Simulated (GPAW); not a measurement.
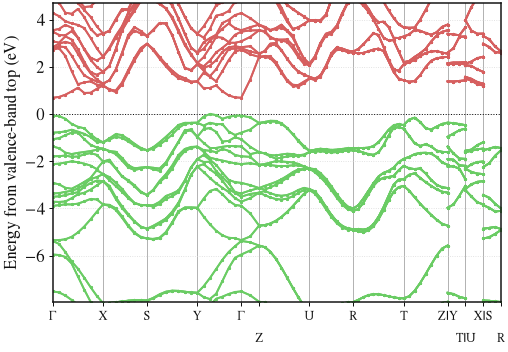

Describe the figure.

Band structure of GeSe, space group Pnma (No. 62), 8 atoms in the cell (a = 10.79 Å, b = 3.82 Å, c = 4.38 Å, α = 90.00°, β = 90.00°, γ = 90.00°). Computed with GPAW 26.7.0: optPBE-vdW, GPAW PAW data sets (gpaw-data 1.2.1), spin-orbit coupling, no magnetisation, 2×4×4 k mesh, 600 eV cutoff. Energies are counted from the top of the valence band.

A semiconductor. The gap along this path is 0.69 eV and indirect, from the valence-band top between Y and Γ to the conduction-band bottom at Γ; the smallest direct gap is 0.75 eV, at Γ. At Γ the top valence band lies only 0.06 eV lower. The top valence band spans 1.6 eV and the lowest conduction band 2.3 eV. The direct gaps are 2.80 eV at Z, 3.06 eV at U and 1.75 eV at Y.

The k mesh is coarse. Spin-orbit coupling was added after a scalar SCF, so levels and gaps hold it while energy, forces, pressure and moments don't. This program's spin-orbit splittings come out too wide for heavy elements. The PAW data sets were made with another functional. LDA, GGA and most meta-GGA functionals understate gaps. In reduced coordinates of the cell that was run, X is (0, 0.5, 0), S is (0, 0.5, 0.5), Y is (0, 0, 0.5), Z is (0.5, 0, 0), U is (0.5, 0.5, 0), R is (0.5, 0.5, 0.5) and T is (0.5, 0, 0.5).

Timing: the optPBE-vdW band structure behind this (8 atoms in its input) took 4.4 min on one thread of Intel Xeon Platinum 8488C (Sapphire Rapids). The host was shared with other jobs, which can slow a run.
